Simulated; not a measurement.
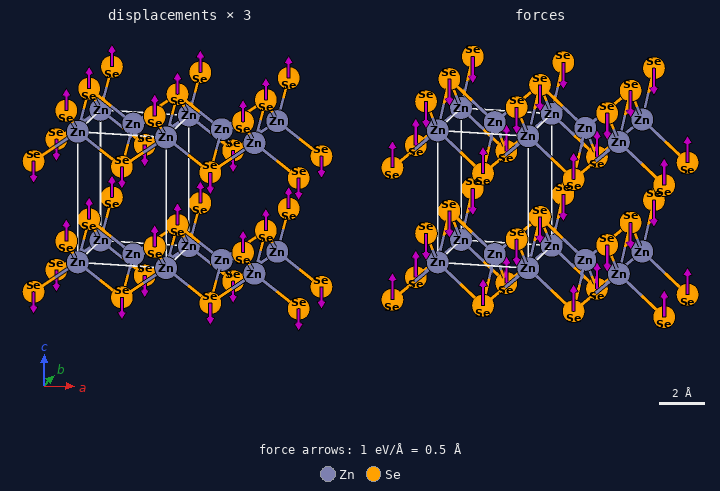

Left: a symmetric starting cell of ZnSe, with purple arrows for the displacements applied to it (without the part that the change of the cell carries along). Right: the displaced structure with the computed forces. Besides, the cell is strained by +1.0 % along c and +2.5 % across it (volume +6.1 %). A ball-and-stick model of the cell of the calculation, repeated 2 × 1 × 1 with one cell outlined, seen slightly off an axis.

These are results of an electronic-structure code, DFT PBE, scalar-relativistic, plane waves, PAW, not measurements. (plane-wave cutoff 420 eV; k-point mesh 8 × 8 × 6; occupations gaussian; smearing width 0.02 eV; no spin polarisation)

> Describe the distortion and the response.

The Se atoms are displaced by 0.36 Å relative to the cell. No relaxation follows. The starting cell wasn't computed here and needn't be at equilibrium, so the pressure needn't be due to the change alone. The pressure is −8.7 GPa (not all of it need come from the change, since the unchanged cell can be under pressure at this level too). The principal stresses (compression positive) are −13.8 GPa along c and −6.2 GPa across it. The largest forces, 2.6 eV/Å, act on 2 Se atoms of the calculation's cell. The forces point straight back along the displacements (cosine −1.00). Among the bonded contacts that change: Se–Zn 2.540 → 2.814 Å. The space group stays P4/nmm (No. 129).

The PBE single point behind this (4 atoms in its input) took 36 s of wall time on one thread (processor not recorded). Command: `dft run input.yaml --threads 1 --pin off --max-ram 1331MiB --backend cpu --events-out ev --progress --plain --runs-dir out`. The program was a development build.
